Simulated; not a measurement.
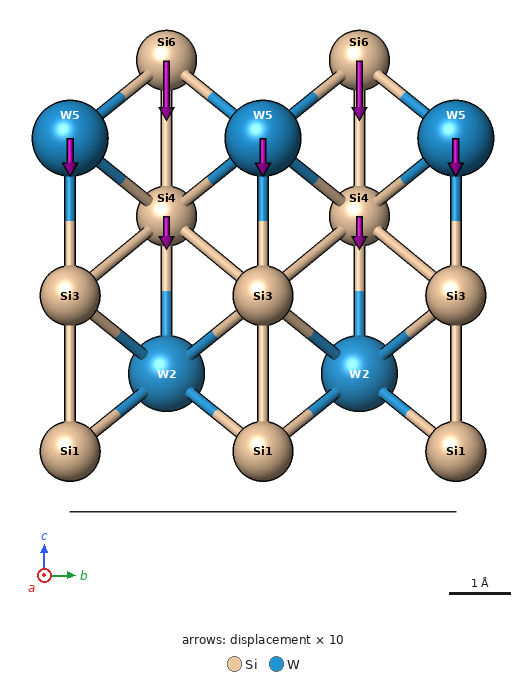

This is a constrained relaxation of a slab of composition Si₂W (cut from the I4/mmm phase). The starting structure is drawn; purple arrows show the displacements, 10 times their true length.

Style: ball-and-stick. Shown: the 2 × 2 repeat of the cell, outlined in the plane, without the vacuum, along the a axis.

Case: clean slab, lower half held. The slab is the (0 0 1) face of Si2W. 3 atoms are held fixed.

These are results of DFT PBEsol, scalar-relativistic, plane waves, PAW, not measurements.

Input file:
```yaml
crystal:
  lattice:
    - [3.2024995631, 0.0, 0.0]
    - [0.0, 3.2024995631, 0.0]
    - [0.0, 0.0, 23.494890223]
  atoms:
    - { symbol: Si, position: [0.0, 0.0, 0.3617807923] }
    - { symbol: W, position: [0.5, 0.5, 0.4168358263] }
    - { symbol: Si, position: [0.0, 0.0, 0.4718908603] }
    - { symbol: Si, position: [0.5, 0.5, 0.5281091397] }
    - { symbol: W, position: [0.0, 0.0, 0.5831641737] }
    - { symbol: Si, position: [0.5, 0.5, 0.6382192077] }
basis:
  ecutwfc: 420
kpoints:
  mp_grid: { grid: [9, 9, 1] }
hamiltonian:
  xc: pbesol
scf:
  occupations: { method: gaussian, width: 0.1 }
output:
  forces: true
  eigenvalues: true
  write_density: true
  write_potential: true
  elf: true
  volumetric_format: npy
relax:
  adjacent_minimum: "off"
  f_tol: 0.03
  max_steps: 70
  constraints: [{ sites: [0, 1, 2] }]
efield:
  axis: 3
  dipole_correction: true
  ramp_width: 0.04
```

Launched with:
```bash
dft run input.yaml --threads 1 --pin off --max-ram 2560MiB --backend cpu --events-out ev --progress --plain --runs-dir out
```

Question: What happened in the run?

Answer: Over 3 geometry steps the energy falls by 26.2 meV per cell of the calculation. Largest force component left free by the constraints: 0.36 eV/Å at the start, 0.0041 eV/Å at the end. The atom that moves furthest is Si6 (0.10 Å along the normal (−c)). By element the largest moves are Si 0.10 Å, W 0.07 Å. The lattice vectors keep their values. Among the contacts that change: Si3–W5 2.614 → 2.549 Å, W2–Si4 2.614 → 2.557 Å, Si4–Si6 2.587 → 2.543 Å, Si3–Si4 2.622 → 2.593 Å.

Time and hardware: a run of the PBEsol relaxation behind this (6 atoms in its input) needed 24 s of wall time on one thread of Intel Xeon 6975P-C (Granite Rapids), with a peak memory of 0.5 GiB. The host was shared with other jobs. The program was a development build.
